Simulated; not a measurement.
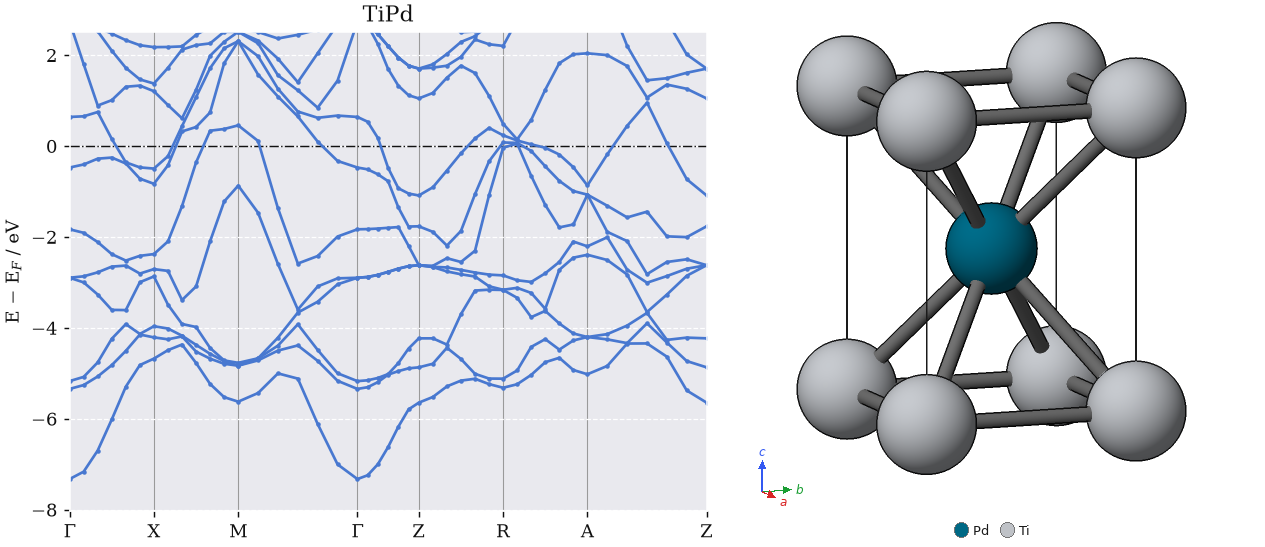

What does this figure show?

Band structure of TiPd, space group P4/mmm, 2 atoms in the cell (a = 2.815 Å, c = 3.866 Å (tetragonal axes)), beside the structure. Level of theory: PBEsol, PAW data sets made for the crystal, no spin polarisation, no spin-orbit coupling, 9×9×7 k mesh, Fermi-Dirac smearing of 0.05 eV. Energies are counted from the Fermi level. The path runs straight from each named point to the next. The path has few k points, so lines between them are rough.

A metal: bands cross the Fermi level along this path. At Z the nearest levels lie 1.09 eV below and 1.05 eV above the Fermi level.

The cell is at −4 GPa in this functional. The cell comes from a database of computed structures, and whether it is the stable form of this composition wasn't checked. Bands are joined in order of energy, so crossings between the computed points show as kinks or gaps.

Timing: the PBEsol band structure behind this (2 atoms in its input) took 11 s of wall time on one thread of AMD EPYC 7R13 (Zen 3), with a peak memory of 0.51 GiB. The host was shared, and the program was a development build.
